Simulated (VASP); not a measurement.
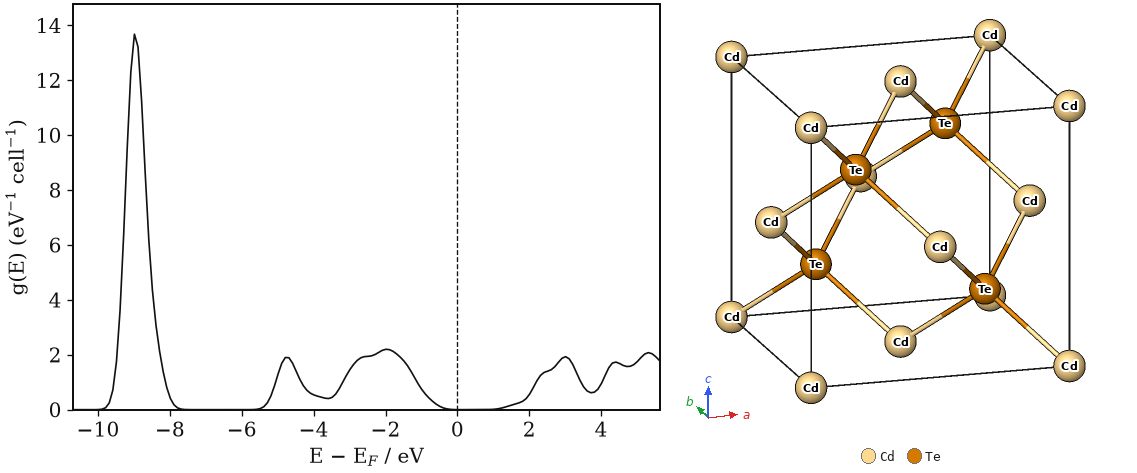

Density of states, beside the structure. Energies are counted from the Fermi level, put mid-gap where there is a gap. The DOS curve is built from the levels of the k mesh with Gaussians 0.55 eV wide, which also blur the band edges; ripples of that width can come from the mesh.

System: zincblende CdTe, space group F-43m (No. 216), 2 atoms in the primitive cell.

Space group F-43m (No. 216). a = 6.496 Å, b = 6.496 Å, c = 6.496 Å, α = 90.00°, β = 90.00°, γ = 90.00°
| atom | site | symmetry | x | y | z |
| --- | --- | --- | --- | --- | --- |
| Cd | 4a | -43m | 0.0000 | 0.0000 | 0.0000 |
| Te | 4d | -43m | 0.2500 | 0.2500 | 0.7500 |

VASP; r2SCAN, VASP PAW PBE potentials, release 64 (Cd, Te), no spin polarisation, no spin-orbit coupling, 8×8×8 k mesh, 520 eV cutoff.

> Metal or insulator, going by the density of states?

There is a gap; over the k points computed it is 1.25 eV (direct to within 0.02 eV).

> Where is the tallest peak of the filled states in the window?

Within the window shown, the tallest peak of the filled states lies 8.4 eV under the valence-band top, at about 14 states per eV and cell.

The PAW data sets were made with another functional. Spin-orbit coupling is left out, which matters for Te. LDA, GGA and most meta-GGA functionals understate gaps. The cell was relaxed beforehand with PBEsol.

Run time: the r2SCAN band structure behind this (2 atoms in its input) took 4.9 min (wall time) on one MPI rank of Intel Xeon Platinum 8488C (Sapphire Rapids). The command was `mpirun -np 1 vasp_std > vasp.out`. The host was shared with other jobs, which can slow a run.
